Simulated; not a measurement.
Cu3N

The calculation's input:

```
crystal:
  lattice:
    - [3.7205530817, 0.0, 0.0]
    - [0.0, 3.7205530817, 0.0]
    - [0.0, 0.0, 3.7205530817]
  atoms:
    - { symbol: Cu, position: [0.5, 0.0, 0.0] }
    - { symbol: Cu, position: [0.0, 0.5, 0.0] }
    - { symbol: Cu, position: [0.0, 0.0, 0.5] }
    - { symbol: "N", position: [0.0, 0.0, 0.0] }
basis:
  ecutwfc: 420
kpoints:
  mp_grid: { grid: [12, 12, 12] }
hamiltonian:
  xc: lda
scf:
  occupations: { method: fermi_dirac, width: 0.15 }
output:
  forces: true
  stress: true
  eigenvalues: true
  write_density: true
  write_potential: true
  elf: true
  volumetric_format: npy
relax:
  adjacent_minimum: "off"
  f_tol: 0.001
  max_steps: 60
  cell: { stress_tol: 0.01 }
```

Launched as:

```sh
dft run input.yaml --threads 2 --pin off --max-ram 5120MiB --backend cpu --events-out ev --progress --plain --runs-dir out
```

Below, planes, directions and counts refer to the conventional cell (a = 3.72 Å, b = 3.72 Å, c = 3.72 Å, α = 90.00°, β = 90.00°, γ = 90.00°).

The fields are those of the relaxed geometry.

Space group Pm-3m; computed without spin polarisation.

Computed with DFT LDA, scalar-relativistic, plane waves, PAW.

In a PAW calculation such maps are meaningful between the atoms, not at the nuclei.

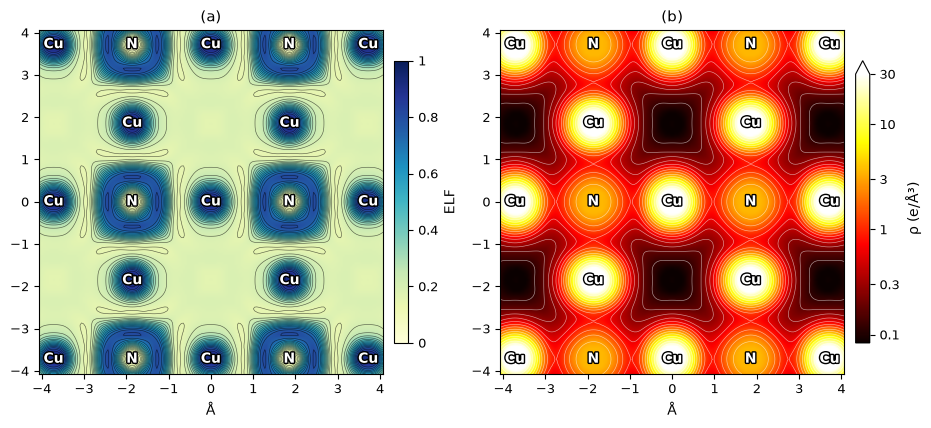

Figure 1. (a) ELF; (b) valence charge density (pseudo) on the (100) plane of the conventional cell.

### Describe what can be read from this map.

- The plane passes through Cu and N nuclei.
- Cu–N (1.86 Å): ρ is about 0.89 e/Å³ halfway; the ELF peaks at about 0.80 in the valence shell of N, 0.6 Å from its nucleus, and is about 0.30 at the midpoint.
- Between the atoms the lowest density in this plane is 0.08 e/Å³.
- The features right at Cu lie inside the PAW spheres, where the map follows smoothed inner orbitals and isn't to be read closely.

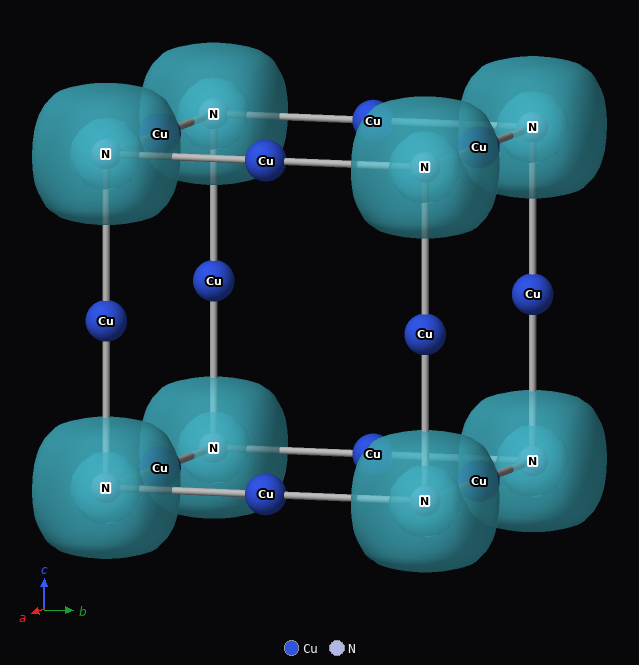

Figure 2. Isosurface of the ELF at 0.6 (cyan), seen slightly off an axis. Only the valence region is drawn (cores and ρ < 0.01 e/Å³ removed). Sticks mark near contacts.

### What do the ELF domains correspond to?

The ELF exceeds this value in one region wrapped around N (its valence shell), counted in one cell of 4 atoms. Regions shared between cells count once.

### Does the calculation give a band gap?

It has no gap at the Fermi level in this calculation; for some compounds with open d or f shells that is a failure of the functional, or of the magnetic order tried, and not a property.

Run time: a run of the LDA cell relaxation behind this (4 atoms in its input) took 25 s on 2 threads of Intel Xeon at 2.7 GHz, with a peak memory of 0.45 GiB. The host was shared with other jobs. The program was a development build.
